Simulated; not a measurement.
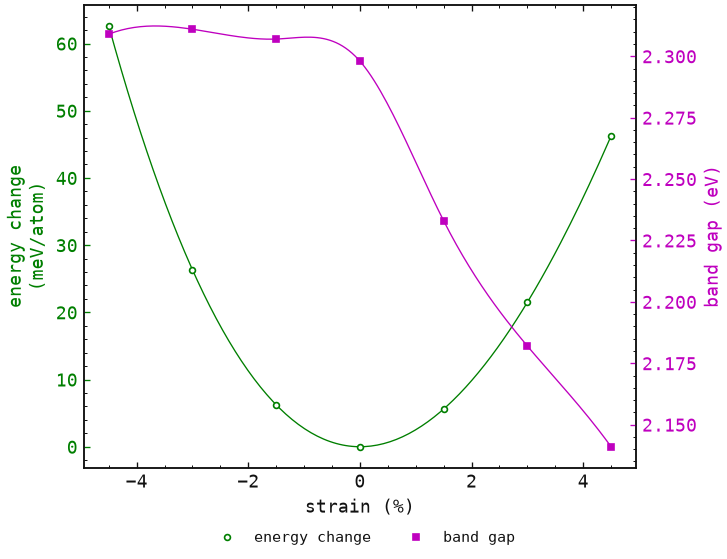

The figure shows the energy change and band gap against strain for SrTiO₃, space group Pm-3m (No. 221).

Cell as given: a = 3.947 Å, b = 3.947 Å, c = 3.947 Å, α = 90.00°, β = 90.00°, γ = 90.00°; 5 atoms.

How it was computed, with an electronic-structure code: energy, stress and cell of a relaxed crystal along a series of strains, atoms and what the cell freedom names relaxed within the symmetry; plane waves with PAW datasets, Γ-centred k mesh; energies extrapolated to zero smearing. Level: PBE+U, no spin polarisation. Hubbard U_eff: Ti d 4 eV.

- wave cutoff: 420 eV
- k mesh: 8×8×8
- occupations: Gaussian
- smearing width: 0.02 eV
- strain kind: biaxial in the ab plane
- cell freedom: length and tilt of c free

### Is the given structure stable along this path?

Yes: the energy rises on both sides of the starting structure, which is therefore a minimum along this path.

### Does the gap close anywhere in the range?

It stays open and runs from 2.309 eV at strain −4.5 % to 2.141 eV at 4.5 %, with its largest value, 2.311 eV, at −3.0 %.

Wall times with 5 atoms in the input: PBE+U single point, 5.1 s; PBE+U cell relaxation (6 runs), 28 to 58 s each. They ran on one thread of Arm Neoverse V2. Each time covers all that its run computed. The hosts were shared, so the times are rough. The program was a development build.
